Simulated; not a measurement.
System: TiO₂, space group P4_2/mnm (No. 136).

Starting cell:
```xyz
6
Lattice="4.5967 0.0000 0.0000 0.0000 4.5967 0.0000 0.0000 0.0000 2.9537" Properties=species:S:1:pos:R:3 pbc="T T T"
Ti    0.0000    0.0000    0.0000
Ti    2.2984    2.2984    1.4768
O     1.4002    1.4002    0.0000
O     0.8982    3.6986    1.4768
O     3.1965    3.1965    0.0000
O     3.6986    0.8982    1.4768
```

How it was computed, with an electronic-structure code: one atom of a crystal moved along a line, all else fixed, by plane-wave density functional theory with PAW datasets, free energies less that of the undisturbed cell, pressure positive in compression; scalar-relativistic. Level: r2SCAN, no spin polarisation.

```tsv
setting	value
wave cutoff	500 eV
k mesh	6×6×10
occupations	Gaussian
smearing width	0.05 eV
k shift	(0, 0, 0) (mesh steps)
start	relaxed
moved atom	1
direction	(0.4611, -0.4611, -0.7582) (Cartesian unit vector)
```

Predict the energy change, force along the direction (sum over moved atoms), pressure and gap on the k mesh against displacement. The displacement takes the values −0.20, −0.10, 0.00, 0.15 Å.

The energy rises on both sides of the starting structure, which is therefore the lowest of these points. The energy change is 0.2521 eV/cell at displacement −0.20 Å and 0.1278 eV/cell at 0.15 Å; the lowest computed point is at displacement 0.00 Å (0.0000 eV/cell). The force along the direction (sum over moved atoms) falls from 3.08 eV/Å at displacement −0.20 Å to −1.95 eV/Å at 0.15 Å, and changes sign near 0.00 Å. The pressure goes from 2.834 GPa at displacement −0.20 Å to 1.550 GPa at 0.15 Å, not monotonically, with a low of −0.001 GPa at 0.00 Å. The gap on the k mesh stays open and runs from 2.107 eV at displacement −0.20 Å to 2.159 eV at 0.15 Å, with its largest value, 2.220 eV, at 0.00 Å.

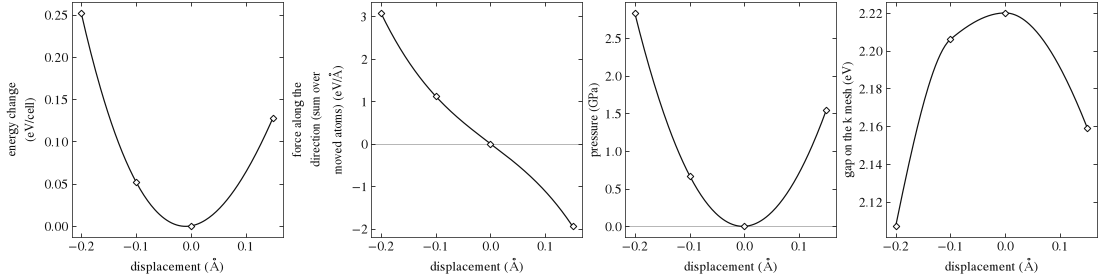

Timing: 4 of the runs behind this (r2SCAN single point; inputs of 6 atoms) took 28 s to 1.9 min of wall time each, on one thread of Intel Xeon at 2.5 GHz (Skylake/Cascade Lake). Launch command: `dft run input.yaml --threads 1 --pin off --max-ram 2560MiB --backend cpu --events-out ev --progress --plain --runs-dir out`. The hosts were shared, and the program was a development build.
